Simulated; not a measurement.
System: LiCl, space group Fm-3m (No. 225).

Structure:
```yaml
crystal:
  lattice:
    - [0.00000, 2.56476, 2.56476]
    - [2.56476, 0.00000, 2.56476]
    - [2.56476, 2.56476, 0.00000]
  atoms:
    - { symbol: Li, position: [0.00000, 0.00000, 0.00000] }
    - { symbol: Cl, position: [0.50000, 0.50000, 0.50000] }
```

How it was computed, with an electronic-structure code: homogeneous strain of a crystal along one Voigt pattern with engineering shear, fractional coordinates fixed, by plane-wave density functional theory with PAW datasets, free energies less that of the undisturbed cell, pressure positive in compression; scalar-relativistic. Level: PBE, no spin polarisation.

- wave cutoff: 420 eV
- k mesh: 8×8×8
- occupations: Gaussian
- smearing width: 0.05 eV
- k shift: (0, 0, 0) (mesh steps)
- start: as given
- strain pattern: (0, 0, 1, 0, 0, 0) (xx yy zz yz xz xy with engineering shear)

Predict the energy change, tensile stress summed over the strain pattern and pressure against strain. The strain takes the values −0.0600, −0.0450, −0.0300, −0.0150, 0.0000, 0.0150, 0.0300, 0.0450, 0.0525, 0.0600.

The energy change is 16.09 meV/atom at strain −0.0600 and 5.63 meV/atom at 0.0600; the lowest computed point is at strain 0.0150 (−0.02 meV/atom). The tensile stress summed over the strain pattern rises from −5.272 GPa at strain −0.0600 to 1.867 GPa at 0.0600, and changes sign near 0.008. The pressure falls from 3.075 GPa at strain −0.0600 to −1.143 GPa at 0.0600, and changes sign near 0.013. The slope of stress against strain at the start, which at zero pressure is the clamped-ion constant C33, is 55.1 GPa.

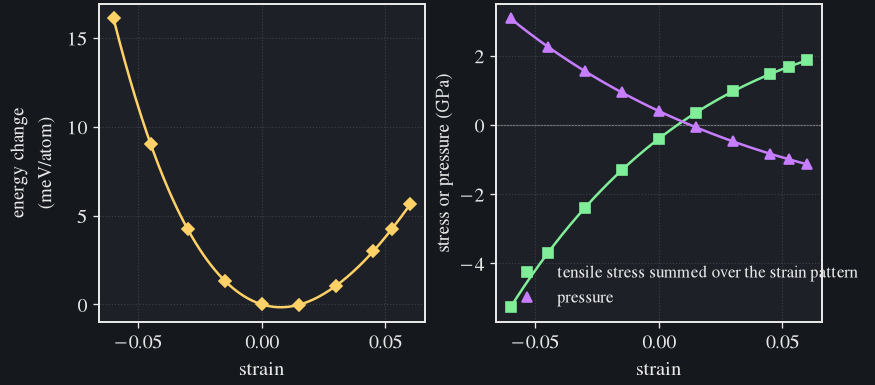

Limits of the calculation: reference crystal is not relaxed.

Timing: 10 of the runs behind this (PBE single point; inputs of 2 atoms) needed 0.89 to 1.2 s of wall time each (median 0.97 s), on one thread of Arm Neoverse V2. Launch command: `dft run input.yaml --threads 1 --pin off --max-ram 2560MiB --backend cpu --events-out ev --progress --plain --runs-dir out`. The hosts were shared, so the times are rough. The program was a development build.
